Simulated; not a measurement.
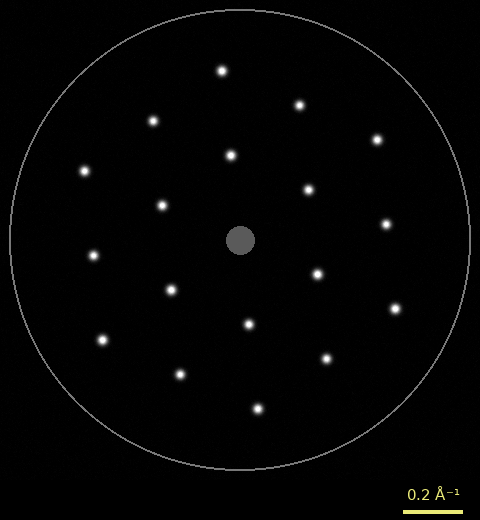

Simulated LEED pattern at 140 eV and normal incidence, from the upper face of a slab model. Spot positions follow from the surface net; brightness is a rough single-scattering estimate from the outer layers, good only for telling present from absent.

Question: Find the real-space surface cell from the pattern.

Answer: The spots form a hexagonal reciprocal net with shortest vectors 0.291 and 0.291 Å⁻¹ at 60.0°. The primitive real-space mesh has edges 3.97 and 3.97 Å at 60.0° (or its supplement) and area 13.7 Å².

The slab has composition Te2Pt (6 atoms a cell, 8.4 Å thick). Structure: coordinates from a relaxation in a fixed cell with DFT PBE+D3(BJ), scalar-relativistic, plane waves, PAW.

```
Te Pt
1.0
     3.97164    0.00000    0.00000
    -1.98582    3.43954    0.00000
     0.00000    0.00000   24.14672
Te Pt
4 2
Direct
  0.33333 0.66667 0.32578
  0.00000 0.00000 0.41288
  0.00000 0.00000 0.58712
  0.66667 0.33333 0.67422
  0.66667 0.33333 0.47137
  0.33333 0.66667 0.52863
```

Question: Which atoms form the outermost layer?

Answer: The highest atoms of the upper face (within 0.6 Å of the top) are Te; the spot positions alone do not show this.

Run time: the PBE+D3(BJ) relaxation behind this (6 atoms in its input) took 3.1 min of wall time on one thread (processor not recorded). The program was a development build.
